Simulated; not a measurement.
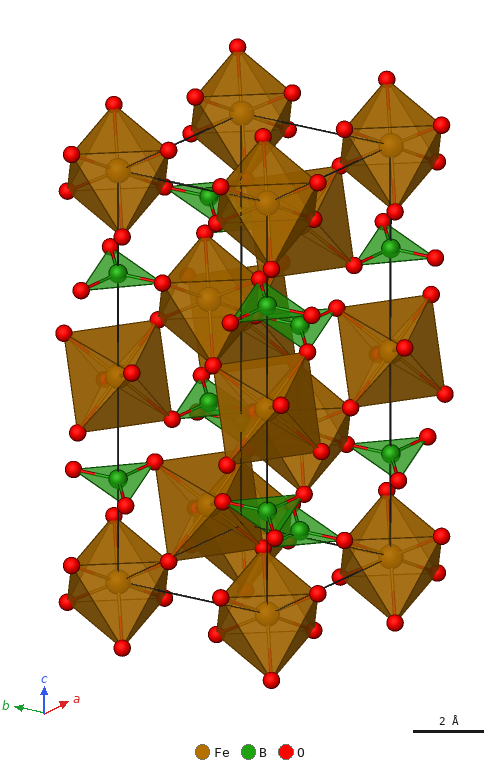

The figure gives a polyhedral picture of the atoms, viewed from a general direction. The conventional unit cell is drawn as a box. A few atoms beyond the faces are included.

The cell is given by a = 4.63 Å, b = 4.63 Å, c = 14.49 Å, α = 90.00°, β = 90.00°, γ = 120.00°.

Sticks mark B–O up to 1.74 Å, Fe–O up to 2.56 Å (cut-off distances).

The composition is FeBO3.

Question: Give the crystal system and centring.

Answer: Rhombohedral (trigonal R) lattice; the crystal system is trigonal.

Question: To which atoms is each Fe bonded?

Answer: Each Fe has six O in an octahedral arrangement at about 2.0 Å.

Question: Describe the environment of the B atoms.

Answer: Each B has three O in a trigonal planar arrangement at about 1.4 Å.

Question: What is the topology of the bonding, in broad terms?

Answer: The bonds build a three-dimensional framework.

Question: What polyhedra appear, and what do they share?

Answer: The polyhedra are BO3 triangles and FeO6 octahedra; they share corners.

The structure was taken from a structure as deposited in the Crystallography Open Database. Earlier steps of the study may have refined or changed the cell and positions. It was run through an electronic-structure code as a DFT input.

At this level of theory the cell isn't at rest (compressed, at 7 GPa), so its distances can differ from those at equilibrium, the more so the softer the solid.

Time and hardware: the run behind this (10 atoms in its input) took 38 s on 4 threads of Intel Xeon Platinum 8488C (Sapphire Rapids), with a peak memory of 1.5 GiB. Command: `dft run input.yaml --threads 4 --pin off --max-ram 8192MiB --backend cpu --events-out ev --progress --plain --runs-dir out`. The host was shared, and the program was a development build.
